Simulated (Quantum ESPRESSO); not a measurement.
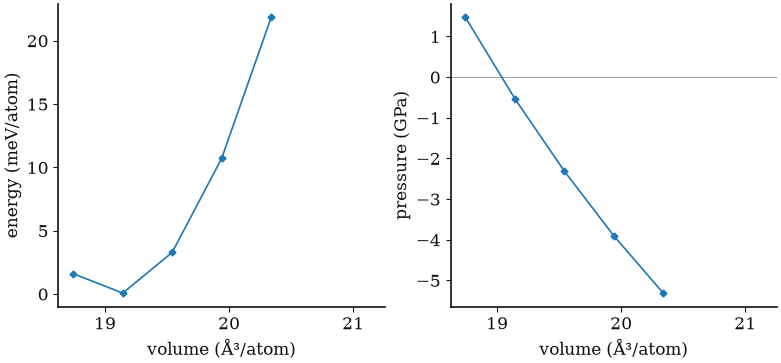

The figure shows the energy and pressure against volume for PbO, space group P4/nmm (No. 129).

Starting cell:
```yaml
crystal:
  lattice:
    - [3.99000, 0.00000, 0.00000]
    - [0.00000, 3.99000, 0.00000]
    - [0.00000, 0.00000, 5.01000]
  atoms:
    - { symbol: Pb, position: [0.50000, 0.00000, 0.76000] }
    - { symbol: Pb, position: [0.00000, 0.50000, 0.24000] }
    - { symbol: O, position: [0.50000, 0.50000, 0.00000] }
    - { symbol: O, position: [0.00000, 0.00000, 0.00000] }
```

How it was computed, with Quantum ESPRESSO 7.5: plane-wave DFT, no spin polarisation; energies at scaled volumes of the given cell, shape and fractions fixed, counted from the fit's minimum, third-order Birch-Murnaghan fit. Level: LDA.

k mesh 7×7×6; occupations Fermi–Dirac; smearing width 0.05 eV; potentials GBRV 1.5 LDA; wave cutoff 612.3 eV; density cutoff 4898 eV.

The points at volume 20.74 Å³/atom and 21.14 Å³/atom are left out of the plot. What values does the calculation give there?

```json
{"volume (Å³/atom)": "20.74", "energy (meV/atom)": "36.32", "pressure (GPa)": "-6.56"}
{"volume (Å³/atom)": "21.14", "energy (meV/atom)": "53.76", "pressure (GPa)": "-7.68"}
```

Caveats: spin-orbit coupling left out, heavy elements; the atomic fractions, and in a volume scan the shape, are frozen while scaling, which makes layered, chain and framework solids too stiff.

Timing: the LDA equation of state behind this (4 atoms in its input) took 5.1 min (wall time) on 2 MPI ranks of Arm Neoverse V1. Command: `OMP_NUM_THREADS=1 mpirun -n 2 pw.x -nk 2 -in pw.in > pw.out`. The host was shared, so the time is rough.
